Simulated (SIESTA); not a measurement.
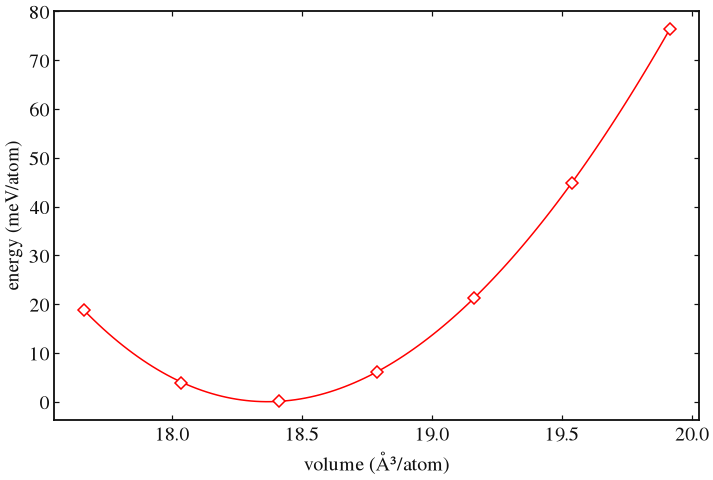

The plot gives the computed energy against volume for Ta, space group Fm-3m (No. 225).

The given structure:
```
CELL_PARAMETERS angstrom
0.00000 2.11000 2.11000
2.11000 0.00000 2.11000
2.11000 2.11000 0.00000
ATOMIC_POSITIONS crystal
Ta 0.00000 0.00000 0.00000
```

Method: DFT in numerical atomic orbitals with pseudopotentials, no spin polarisation; energies at scaled volumes of the given cell, shape and fractions fixed, counted from the fit's minimum, third-order Birch-Murnaghan fit (SIESTA 5.4.2). Level: PBEsol.

k mesh 11×11×11; occupations Fermi–Dirac; smearing width 0.05 eV; potentials PseudoDojo 0.4 standard, converted to PSML, two zetas on semicore shells; program settings basis DZP, mesh cutoff 800 Ry.

This calculation gives: equilibrium volume 18.37 Å³/atom and bulk modulus 210 GPa.

Now the level changes from PBEsol to LDA. What happens?

The equilibrium volume falls from 18.37 to 17.83 Å³/atom (−2.9 %) and the bulk modulus rises from 210 to 216 GPa (+2.9 %).

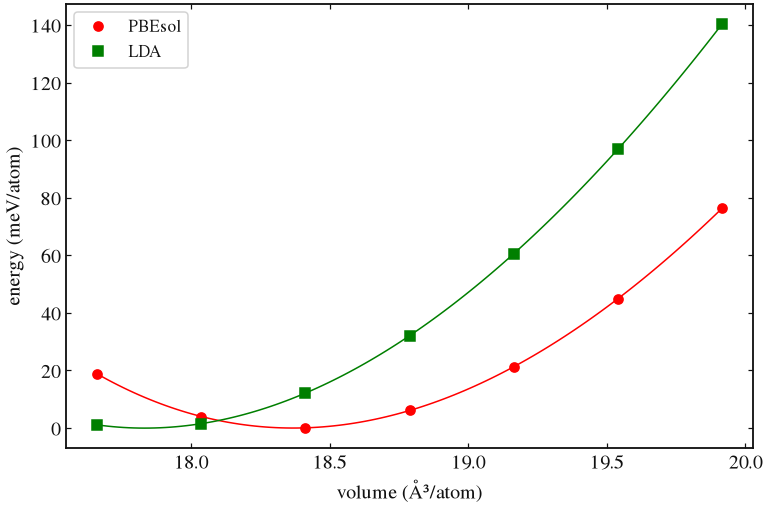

The two results together.

For both, limits of the calculation: mulliken charges mean little with such far-reaching orbitals; short basis over semicore shells.

V0 and the bulk modulus come from third-order Birch–Murnaghan fits.

Wall times: LDA single point (7 runs), 45 to 55 s each; PBEsol single point (7 runs), 46 to 56 s each; LDA equation of state, 5.8 min; PBEsol equation of state, 6 min. They ran on one thread of AMD EPYC 7R43 (Zen 3). The times give a sense of scale, and aren't a controlled comparison. The hosts were shared with other jobs.
